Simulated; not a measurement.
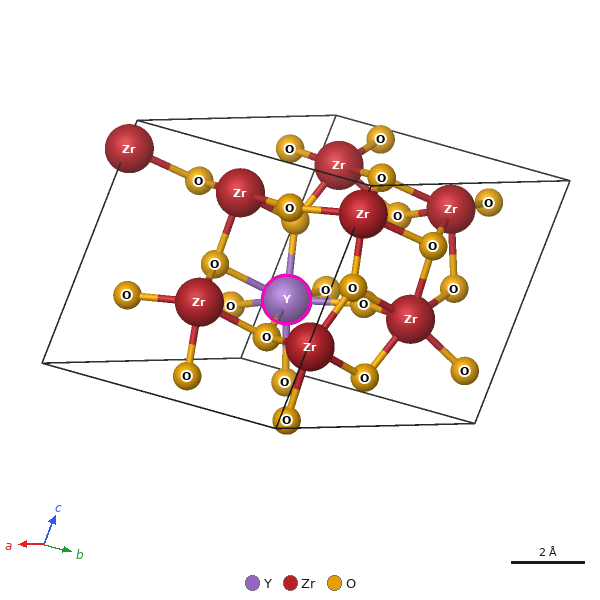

A ball-and-stick rendering, viewed from a general direction. The supercell is drawn as a box. The host is ZrO₂, in a cell of 24 sites, and the cell carries a charge of -1. A ring marks the defect's site.

What kind of defect was put in?

Yttrium on a zirconium site (a substitutional impurity). It is bonded to seven O at about 2.2 to 2.4 Å. Some metal-metal contacts may not be counted.

The atoms were relaxed in the host's cell with DFT PBE, scalar-relativistic, plane waves, PAW.

Cost: the PBE relaxation behind this (24 atoms in its input) needed 19 s of wall time on 8 threads of Arm Neoverse V1, with a peak memory of 0.99 GiB. The machine was shared with other jobs. The program was a development build.
